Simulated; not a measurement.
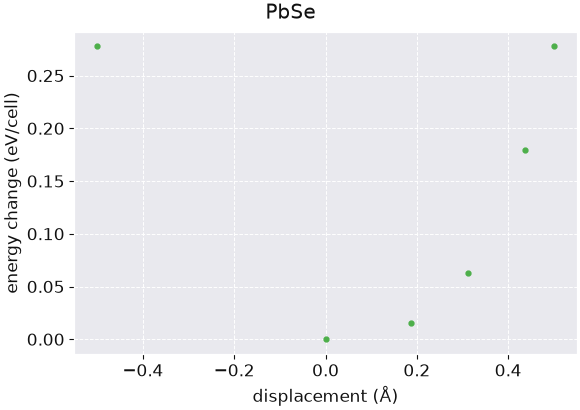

Plotted: energy change against displacement for PbSe, space group Fm-3m (No. 225).

The given structure:
```xyz
2
Lattice="0.0000 3.0621 3.0621 3.0621 0.0000 3.0621 3.0621 3.0621 0.0000" Properties=species:S:1:pos:R:3 pbc="T T T"
Pb    0.0000    0.0000    0.0000
Se    3.0621    3.0621    3.0621
```

Calculation: all atoms of one element of a crystal moved along a line, all else fixed, by plane-wave density functional theory with PAW datasets, free energies less that of the undisturbed cell; scalar-relativistic. Level: PBE, no spin polarisation.

| setting | value |
| --- | --- |
| wave cutoff | 420 eV |
| k mesh | 10×10×10 |
| occupations | Gaussian |
| smearing width | 0.03 eV |
| k shift | (0, 0, 0) (mesh steps) |
| start | as given |
| moved element | Se |
| direction | (0, 0, −1) (Cartesian unit vector) |

The points at displacement −0.375, −0.125, 0.25 and 0.5 follow from computed ones by symmetry.

The points at displacement −0.3750 Å, −0.2500 Å, −0.1250 Å, 0.0625 Å, 0.1250 Å, 0.2500 Å and 0.3750 Å are left out of the plot. What values does the calculation give there?

```
displacement (Å)  energy change (eV/cell)
         -0.3750                   0.1099
         -0.2500                   0.0333
         -0.1250                   0.0057
          0.0625                   0.0012
          0.1250                   0.0057
          0.2500                   0.0333
          0.3750                   0.1099
```

Keep in mind: reference crystal is not relaxed.

Time and hardware: 9 of the runs behind this (PBE single point; inputs of 2 atoms) took 4.1 to 13 s of wall time each (median 12 s), on one thread of Arm Neoverse V1. Launch command: `dft run input.yaml --threads 1 --pin off --max-ram 2560MiB --backend cpu --events-out ev --progress --plain --runs-dir out`. The hosts were shared, so the times are rough. The program was a development build.
